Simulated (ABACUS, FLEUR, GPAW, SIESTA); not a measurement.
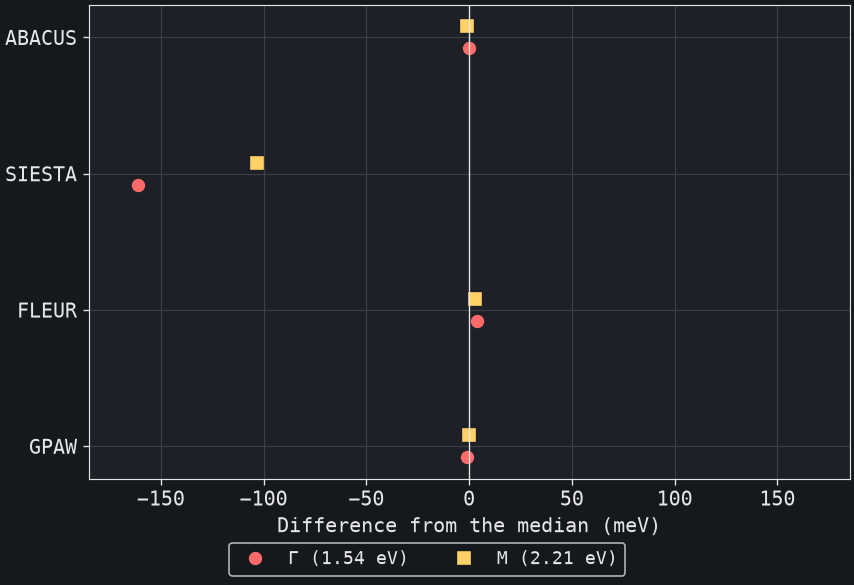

Direct gap at each named k point, for ZrS₂, space group P1 (No. 1), 3 atoms in the cell, atoms moved at random, drawn with an rms of 0.05 Å; a = 3.69 Å, b = 3.69 Å, c = 6.04 Å, α = 90.00°, β = 90.00°, γ = 120.00°. Four programs ran PBEsol (no spin polarisation, no spin-orbit coupling) on the same cell and 8×8×5 k mesh. The plot shows each result less the median of the plane-wave and all-electron runs, which the legend gives. In reduced coordinates of the cell that was run, M is (0.5, 0, 0). The smallest gap over all k points computed is less than these values: 0.88 eV in FLEUR, from the valence top at (0, 0.125, 0) in reduced coordinates to the conduction bottom at (0, 0.5, 0.4) in reduced coordinates.

Question: How well do the programs agree?

Answer: The plane-wave and all-electron programs (FLEUR, GPAW and ABACUS) agree within 5 meV at these points. SIESTA departs by up to −161 meV (at Γ).

| program | kind | valence electrons | Γ (eV) | M (eV) |
| --- | --- | --- | --- | --- |
| GPAW | plane waves | 24 | 1.541 | 2.206 |
| FLEUR | all-electron | – | 1.546 | 2.209 |
| SIESTA | local basis | 24 | 1.381 | 2.103 |
| ABACUS | plane waves | 24 | 1.542 | 2.205 |

Settings. PAW data sets generated in the run's folder for this functional, 600 eV cutoff, Fermi-Dirac smearing of 0.05 eV (GPAW). all-electron, Fermi-Dirac smearing of 0.05 eV (FLEUR MaX-R8.1 (later development tree)). PseudoDojo 0.4 standard (PBEsol files), Fermi-Dirac smearing of 0.05 eV (SIESTA 5.4.2). PseudoDojo NC SR 0.4.1 PBEsol standard, 898 eV cutoff, Fermi-Dirac smearing of 0.05 eV (ABACUS).

LDA, GGA and most meta-GGA functionals understate gaps. The cell is a database's computed one. SIESTA: the basis of atomic orbitals isn't converged, which shifts gaps and empty levels.

Wall-clock times with 3 atoms in the input: PBEsol single point in GPAW, 3.2 min on one thread. The hosts were shared with other jobs, which can slow a run.
